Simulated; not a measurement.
Start from this file.

```yaml
crystal:
  lattice:
    - [3.35356, 0.00000, 0.00000]
    - [-1.67678, 2.90426, 0.00000]
    - [0.00000, 0.00000, 5.49971]
  atoms:
    - { symbol: In, position: [0.00000, 0.00000, 0.99711] }
    - { symbol: Ga, position: [0.66667, 0.33333, 0.49592] }
    - { symbol: N, position: [0.66667, 0.33333, 0.14601] }
    - { symbol: N, position: [0.00000, 0.00000, 0.60256] }
```

**Summarise the structure in words.**

Its composition is InGaN₂. It is primitive hexagonal, space group P3m1 (No. 156). One cell contains 1 In, 1 Ga, 2 N, 4 atoms in all. Each In atom has four N in a tetrahedral arrangement at 2.10 to 2.17 Å around it. Each Ga has four N in a tetrahedral arrangement at 1.92 to 2.02 Å. N takes two kinds of site: 1c with three In and one Ga in a distorted tetrahedral arrangement (2.10 Å to In, 1.92 Å to Ga); 1a with three Ga and one In in a distorted tetrahedral arrangement (2.02 Å to Ga, 2.17 Å to In). The bonds build a three-dimensional framework.

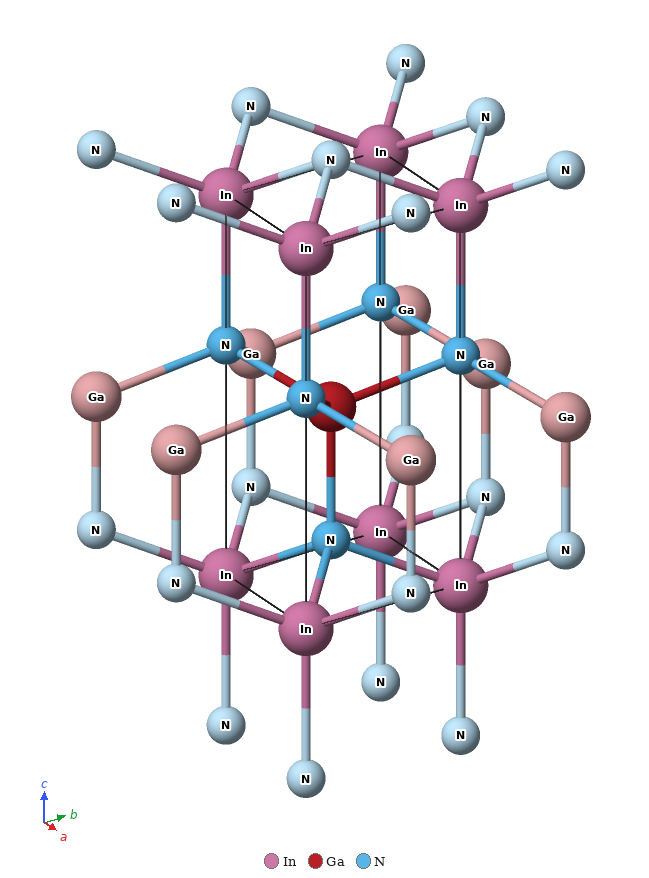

An orthographic ball-and-stick view of the structure, slightly off an axis. The edges of the conventional unit cell are marked. Neighbours across the faces are drawn wherever a bond reaches them, in fainter colours.

The structure was taken from a structure listed in the Materials Project. Earlier steps of the study, as a rule a relaxation of our own, may have changed the cell and positions, so they can lie some per cent off the listed ones. It was the input of a calculation with the program.

Cost: the PBEsol single point behind this (4 atoms in its input) took 4.2 s (wall time) on 2 threads of virtual AMD Turin (Zen 5), with a peak memory of 0.48 GiB. Launch command: `dft run input.yaml --threads 2 --pin off --max-ram 5120MiB --backend cpu --events-out ev --progress --plain --runs-dir out`. The host was shared with other jobs. The program was a development build.
